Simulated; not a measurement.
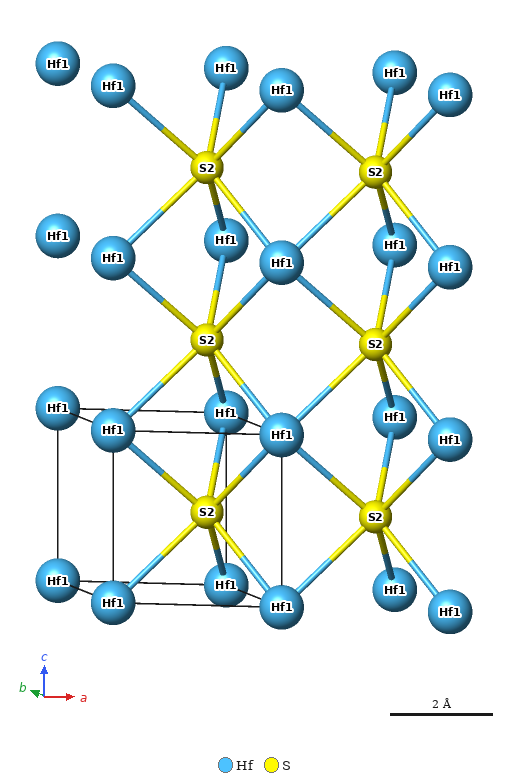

Figure 1. The structure (ball-and-stick view of the cell of the calculation, repeated 2 × 1 × 3, seen slightly off an axis; atoms are numbered from 1 in the order of the input). Near neighbours in the crystal (not all of them lie inside the picture): Hf has 6 S at 2.60 Å; S has 6 Hf at 2.60 Å.

**Single-point calculation, with input and output: HfS**

- system: HfS (P-6m2, 2 atoms in the cell)
- method: DFT PBE+D3(BJ), scalar-relativistic, plane waves, PAW, no spin polarisation

The structure derives from a Materials Project entry. It belongs to a series of runs on one base structure; here: as before, with the keys of group U set back to the reference's. Figures and captions count atoms from 1; the log counts them from 0 in places.

Input:
```yaml
crystal:
  lattice:
    - [3.3851959966, 0.0, 0.0]
    - [-1.6925979983, 2.9316657298, 0.0]
    - [0.0, 0.0, 3.42923596]
  atoms:
    - { symbol: Hf, position: [0.0, 0.0, 0.0] }
    - { symbol: S, position: [0.6666666667, 0.3333333333, 0.5] }
basis:
  ecutwfc: 420
kpoints:
  mp_grid: { grid: [6, 6, 4] }
hamiltonian:
  xc: pbe
  dispersion: d3bj
scf:
  occupations: { method: gaussian, width: 0.1 }
  max_iter: 94
output:
  forces: true
  stress: true
  eigenvalues: true
```

Run on 1 thread of an x86-64 CPU, shared host.

Launch command:
```bash
dft run input.yaml --threads 1 --pin off --max-ram 1331MiB --backend cpu --events-out ev --progress --plain --runs-dir out
```

Log:
```
Engine: dft, x86_64-unknown-linux-gnu
Pseudopotentials: kind: paw
Pseudopotential: Hf, paw, valence charge 26, recommended cutoff 420 eV (normal), Hf.paw
Pseudopotential: S, paw, valence charge 6, recommended cutoff 420 eV (normal), S.paw
Functional definition: PBE
  parameter kappa = 0.804
  parameter beta = 0.06672455060314922
  exchange = pbe_x(kappa = kappa, mu = beta*pi^2/3)
  correlation = pbe_c(beta = beta)
Crystal: 2 atoms, lattice volume = 34.033 Å³
Basis set: ecut = 420 eV, 671 PW (Γ), exchange–correlation on 48×48×48 points (8 copies of the dense FFT grid, shifted against one another)
Bands: 20, of which v1, the nominal top of the filled ones, is band 16 counted from 1 (15 counted from 0)
Symmetry: 12 space group operations
Space group: P-6m2 (ITA 187), of the structure as read, at distance tolerance 3.2e-5 Å
k-points: 21 of 144 (time reversal used)
Non-local potential: Hf, projectors of the file, l = 0: 3, l = 1: 2, l = 2: 2, l = 3: 3
Non-local potential: S, projectors of the file, l = 0: 2, l = 1: 2, l = 2: 2
PAW form: soft (Blöchl's): semilocal exchange-correlation on the pseudo side does not see the compensation charge
PAW one-centre angular grid: Hf, 590 points (default); XC on 64 Gauss nodes
PAW one-centre angular grid: S, 110 points (default); XC on 64 Gauss nodes
Initial density: superposition of atomic densities (neutral atoms: chi_scale 0, normalization atom), corrected by the library's trained network
Initial wavefunctions: pseudopotential atomic-orbital guess
Functional: x = pbe(κ = 0.804, μ = 0.2195149727645171), c = pbe(β = 0.06672455060314922)
SCF iter   1: F=—  HF=-16627.353626 eV  |F-HF|=—  |Δ(HF+E_count)|=         —  Δρ=5.46e-3  dr2=1.20e-2  ethr=1.77e-3  ⟨swp⟩=5.0  Hψ=1803  notcnv=0
preconditioner: auto → none  [insulator: Δε(μ)=0.375 eV  Ē_g=17.290 eV  σ=0.100 eV  W_gap=0.62  n_scr=8 (ndim 8)  ℏωp=34.9 eV  f_vac=0.000  D(μ)=0.23/eV (n_scr^D=0)  ε∞_Penn≈5.1]
SCF iter   2: F=—  HF=-16627.350526 eV  |F-HF|=—  |Δ(HF+E_count)|=   3.10e-3  Δρ=2.17e-3  dr2=1.21e-3  ethr=3.75e-5  ⟨swp⟩=2.3  Hψ=761  notcnv=0
SCF iter   3: F=—  HF=-16627.350716 eV  |F-HF|=—  |Δ(HF+E_count)|=   1.90e-4  Δρ=9.81e-4  dr2=2.66e-4  ethr=3.79e-6  ⟨swp⟩=2.0  Hψ=681  notcnv=0
SCF iter   4: F=—  HF=-16627.350745 eV  |F-HF|=—  |Δ(HF+E_count)|=   2.91e-5  Δρ=3.68e-4  dr2=2.01e-5  ethr=8.31e-7  ⟨swp⟩=2.0  Hψ=698  notcnv=0
SCF iter   5: F=—  HF=-16627.350802 eV  |F-HF|=—  |Δ(HF+E_count)|=   5.73e-5  Δρ=4.97e-5  dr2=4.42e-7  ethr=6.27e-8  ⟨swp⟩=2.5  Hψ=713  notcnv=0
SCF iter   6: F=-16627.350802 eV  HF=-16627.350802 eV  |F-HF|=4.15e-8  |Δ(HF+E_count)|=   2.43e-7  Δρ=1.94e-5  dr2=4.38e-8  ethr=3.13e-10  ⟨swp⟩=5.8  Hψ=1970  notcnv=0
SCF 1 converged in 6 iterations: F = -16627.350802 eV  dr2 = 4.38e-8
  greatest PAW one-centre occupation: 0.998 electrons in one spin orbital (limit 2), on the Hf atom at site 0 (counted from 0), in its partial waves of l = 0
```

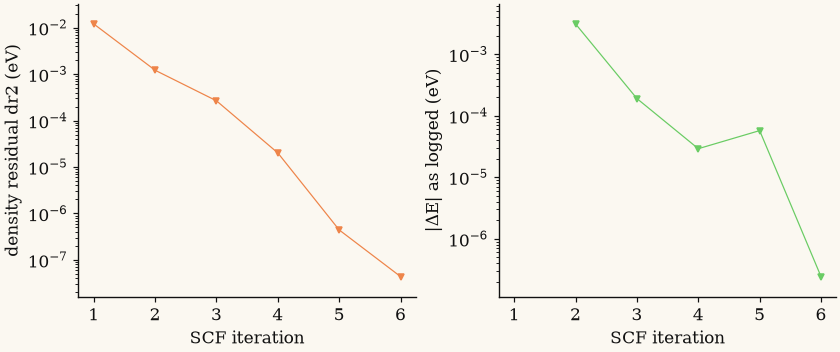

Figure 2. Convergence of the self-consistent field: density residual dr2 and size of the energy change against the SCF iteration. The residual falls at every step.

```
SCF converged after 6 iterations
Free energy (F): -16627.350802 eV
Harris-Foulkes:  -16627.350802 eV  (|F-HF|=4.15e-8)
Internal energy: -16627.349572 eV  (E = F + TS)
E sigma→0 (E₀):  -16627.350187 eV
Entropy (-TS):   -0.001231 eV (-0.615 meV/atom)
Fermi energy:    18.689111 eV
--- Per-component energies (eV) ---
  E_band       = 40.692267
  E_kinetic    = 534.542303
  E_local      = -5665.904532  (includes V_loc(G=0)·N_el)
  E_nonlocal   = -1216.644454
  E_hartree    = 2662.516335
  E_xc         = -399.009082
  E_vxc        = -356.451324  (∫ρ·V_xc dr)
  E_paw        = -7527.150772  (= ΣΔE_a)
  E_vpaw       = 1420.124309  (= ΣTr[D̂ρ^β])
  E_aug_tail   = 0.000000  (compensation charges beyond the density's cutoff)
  E_ewald      = -5014.747851
  E_disp       = -0.951520  (pairwise vdW)
  E_smearing   = -0.001231  (= −TS)
  E_closure    = 0.000000  (closes the sum)
  Σ components = -16627.350802   (vs F -16627.350802, Δ=0.00e0)
--- Forces (eV/Å), atoms counted from 1 ---
  atom   1  Hf     0.00000000     0.00000000     0.00000000
  atom   2  S     -0.00000000     0.00000000     0.00000000
  max |Σ_I F_I| component: 1.85e-16 eV/Å
--- Stress (GPa, compression-positive) ---
       -3.251622       0.000000      -0.000000
        0.000000      -3.251622      -0.000000
       -0.000000      -0.000000      -0.532041
  P = ⅓ Tr σ = -2.3451 GPa (-23.451 kbar)
--- Band table (eV; the first three rows and the last of 21) ---
  k-point 0: bands = ["-43.9623", "-12.7207", "-12.4746", "-12.4746", "2.2923", "6.0665", "6.0672", "6.0672", "6.0673", "6.0673", "6.1040", "6.1456", "14.6037", "14.6037", "14.8206", "15.5194", "20.2131", "21.2166", "21.2166", "21.5893"]
  k-point 1: bands = ["-43.9583", "-12.8651", "-12.4629", "-12.4629", "2.9798", "6.0566", "6.0578", "6.0578", "6.0795", "6.0795", "6.1012", "6.1457", "11.6972", "14.8571", "14.8571", "18.3176", "19.0408", "19.0408", "21.6489", "22.2019"]
  k-point 2: bands = ["-43.9543", "-13.0047", "-12.4512", "-12.4512", "3.8649", "6.0500", "6.0500", "6.0746", "6.0747", "6.0906", "6.0906", "6.1458", "9.8015", "15.0594", "15.0594", "18.6287", "18.6287", "20.6789", "20.6789", "20.8511"]
  k-point 20: bands = ["-43.9350", "-12.8900", "-12.7153", "-12.6808", "4.0993", "6.0716", "6.0718", "6.0779", "6.0782", "6.1027", "6.1306", "6.1629", "11.3555", "12.0586", "13.5031", "18.3047", "21.1124", "22.5235", "22.8511", "24.2876"]
```

Results in brief:

```csv
quantity,value
outcome,converged
space group (tolerance 0.01 Å),P-6m2 (187)
electrons treated,32
free energy,−16627.3508 eV
Fermi energy,18.689 eV
gap on the k-point mesh,none (metallic)
pressure,−2.35 GPa
largest force (length of the vector),under 0.001 eV/Å
wall time,3 s
peak memory,0.31 GiB
```

Spin–orbit coupling is left out, which matters for Hf.
